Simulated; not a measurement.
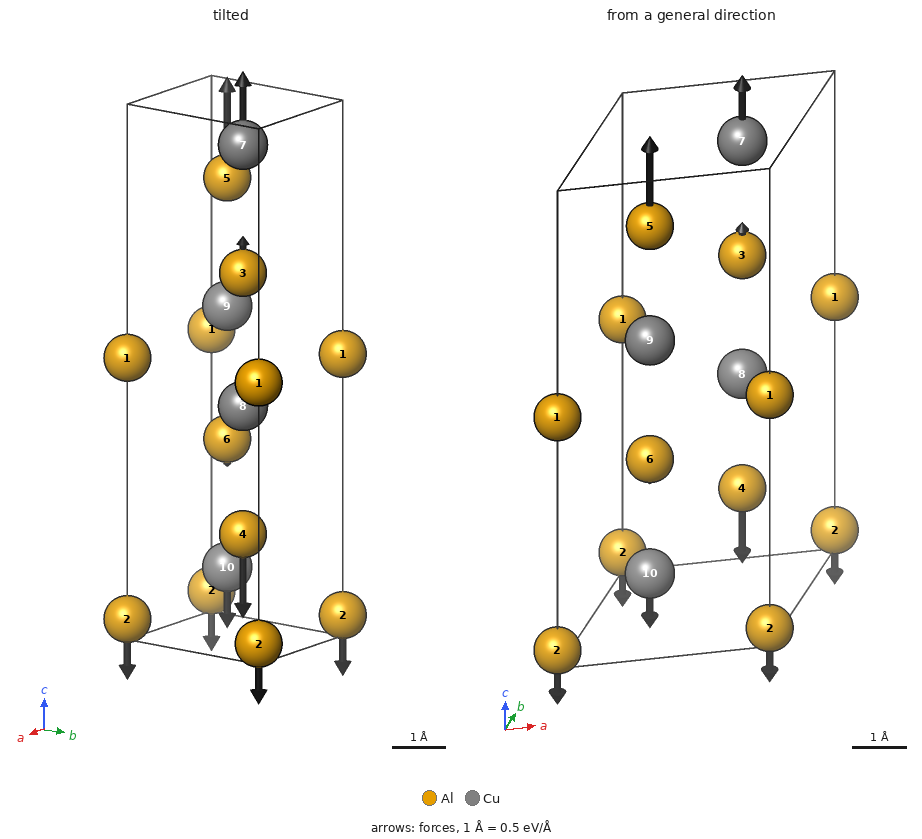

Drawn in the spheres-only manner and seen slightly off an axis and from a general direction. The simulation cell is drawn as a box. The arrows are the computed forces on the atoms.

System: Al₃Cu₂. The calculation used DFT PBEsol, scalar-relativistic, plane waves, PAW, with E_cut = 420 eV, k-mesh 13×13×5, Gaussian smearing of 0.15 eV, no spin polarisation.

> Has this structure been optimised to equilibrium?

No. The atoms still feel forces of up to about 0.75 eV/Å, far above a usual threshold of 0.01 to 0.03 eV/Å.

> Find the atom with the largest force.

Al5, about 0.75 eV/Å.

Origin of the cell: a structure listed in the Materials Project. The crystal was then opened or pressed together across a cut. A calculation with the program used it as input.

Cost: the PBEsol single point behind this (10 atoms in its input) took 18 s on 2 threads of Intel Xeon 6975P-C (Granite Rapids), with a peak memory of 0.81 GiB. The host was shared, so the time is rough. The program was a development build.
